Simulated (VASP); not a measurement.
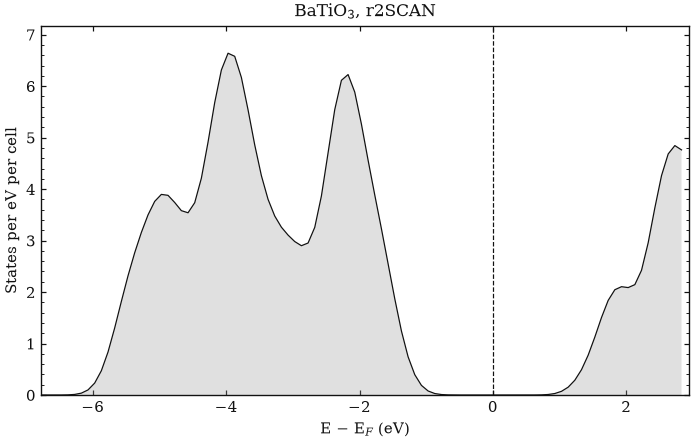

Density of states. Energies are counted from the Fermi level, put mid-gap where there is a gap. The DOS curve is built from the levels of the k mesh with Gaussians 0.55 eV wide, which also blur the band edges; ripples of that width can come from the mesh.

Calculation on BaTiO₃, space group R3m (No. 160), 5 atoms in the primitive cell; a = 5.656 Å, c = 6.952 Å (hexagonal axes).

Level of theory: r2SCAN, VASP PAW PBE potentials, release 64 (Ba_sv, Ti_sv, O), no spin polarisation, no spin-orbit coupling, 6×6×6 k mesh, 520 eV cutoff; code VASP.

Metal or insulator, going by the density of states?

There is a gap; over the k points computed it is 2.71 eV (indirect; the smallest direct gap on the k mesh is 3.10 eV).

The PAW data sets were made with another functional. LDA, GGA and most meta-GGA functionals understate gaps. The cell is at 3 GPa in this functional. The cell was derived from a database entry in an earlier step, so it needn't be the measured one.

Run time: the r2SCAN band structure behind this (5 atoms in its input) took 3.3 min of wall time on one MPI rank of Intel Xeon 6975P-C (Granite Rapids). Launch command: `mpirun -np 1 vasp_std > vasp.out`. The host was shared with other jobs.
